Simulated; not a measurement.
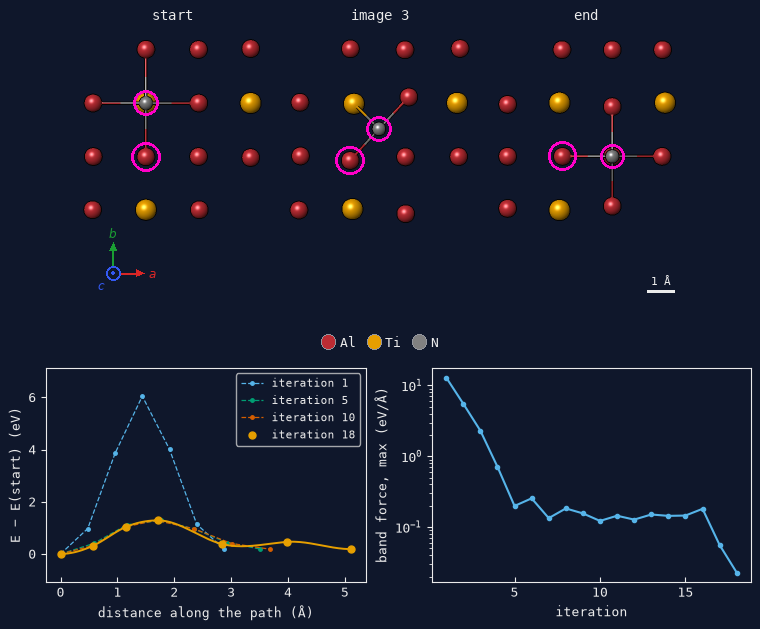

A search for the minimum-energy path of a slab of composition Ti8Al24N (cut from the Cmmm phase) (33 atoms in the cell) by the nudged elastic band. Images are numbered from 0 (start) to 6 (end). The plot follows the band through its iterations. A ball-and-stick model of the atoms within 4.4 Å of the middle of the path, seen along the c axis. The atoms that move most are ringed. Bonds to atoms that aren't drawn are left out.

Method: DFT PBE, scalar-relativistic, plane waves, PAW. Run with plane-wave cutoff 420 eV; k-point mesh 4 × 4 × 1; Gaussian smearing 0.1 eV; 5 movable images; climbing image.

Question: Did the band converge, and can the barrier be trusted?

Answer: The run is converged, with reservations. The band converged in 18 iterations. The largest component of the band force went from 13 to 0.023 eV/Å. The climbing image converged on the top of the path. Its curvatures weren't checked. The largest force component is 0.44 eV/Å at the start and 0.33 eV/Å at the end; unless such forces sit on atoms held in place, that end is no minimum, and the barrier measured from it can be far off. The first iteration put the highest image at 6.04 eV. Forward barrier 1.29 eV, backward barrier 1.10 eV, with image 3 at the top; the reaction energy is +0.18 eV. The profile has 2 maxima (images 3, 5) with a dip at image 4 (+0.38 eV), so the process runs in steps.

Limits of the set-up: the cell has an odd number of electrons but was run without spin polarisation; the periodic images lie only 7.9 Å apart, so the values are limited by the cell's size.

Timing: the PBE path search behind this (33 atoms in its input) needed 34 min of wall time on 4 threads of Intel Xeon 6975P-C (Granite Rapids), with a peak memory of 8.4 GiB. Launch command: `dft run input.yaml --threads 4 --pin off --max-ram 10240MiB --backend cpu --events-out ev --progress --plain --runs-dir out`. The host was shared, so the time is rough. The program was a development build.
